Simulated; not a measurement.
Start from this file.

```yaml
crystal:
  lattice:
    - [6.75900, 0.00000, 0.00000]
    - [0.00000, 6.75900, 0.00000]
    - [0.00000, 0.00000, 6.75900]
  atoms:
    - { symbol: Mg, position: [0.25000, 0.75000, 0.75000] }
    - { symbol: Mg, position: [0.25000, 0.25000, 0.75000] }
    - { symbol: Sn, position: [0.00000, 0.00000, 0.00000] }
    - { symbol: Mg, position: [0.25000, 0.25000, 0.25000] }
    - { symbol: Mg, position: [0.25000, 0.75000, 0.25000] }
    - { symbol: Sn, position: [0.00000, 0.50000, 0.50000] }
    - { symbol: Mg, position: [0.75000, 0.75000, 0.25000] }
    - { symbol: Mg, position: [0.75000, 0.25000, 0.25000] }
    - { symbol: Sn, position: [0.50000, 0.00000, 0.50000] }
    - { symbol: Mg, position: [0.75000, 0.25000, 0.75000] }
    - { symbol: Mg, position: [0.75000, 0.75000, 0.75000] }
    - { symbol: Sn, position: [0.50000, 0.50000, 0.00000] }
```

Question: What does this file describe?

Answer: Formula: Mg2Sn. The symmetry is that of Fm-3m (No. 225), on a face-centred cubic lattice. The structure is of the kind named antifluorite. Cell content 8 Mg, 4 Sn; Z = 4. Each Mg atom is coordinated by four Sn in a tetrahedral arrangement at 2.93 Å. Sn is coordinated by eight Mg in a cubic arrangement at 2.93 Å. The bonds build a three-dimensional framework.

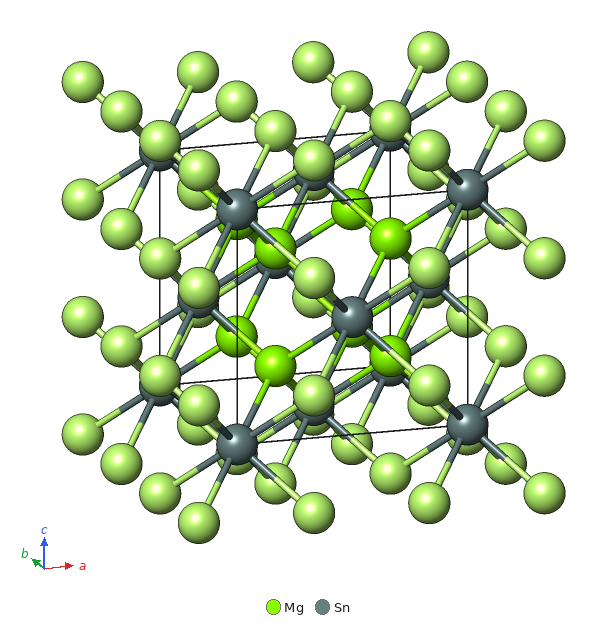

View slightly off an axis, drawn as a ball-and-stick model. Thin lines show the conventional unit cell, with boundary atoms drawn in all their periodic places. The bonded neighbours beyond the faces are included, in fainter colours.

Starting structure: a structure as deposited in the Crystallography Open Database. Earlier steps of the study may have refined or changed the cell and positions. An electronic-structure calculation with the program was run on it.

Cost: a run of the PBE single point behind this (3 atoms in its input) took 2.4 s of wall time on one thread (processor not recorded). The program was a development build.
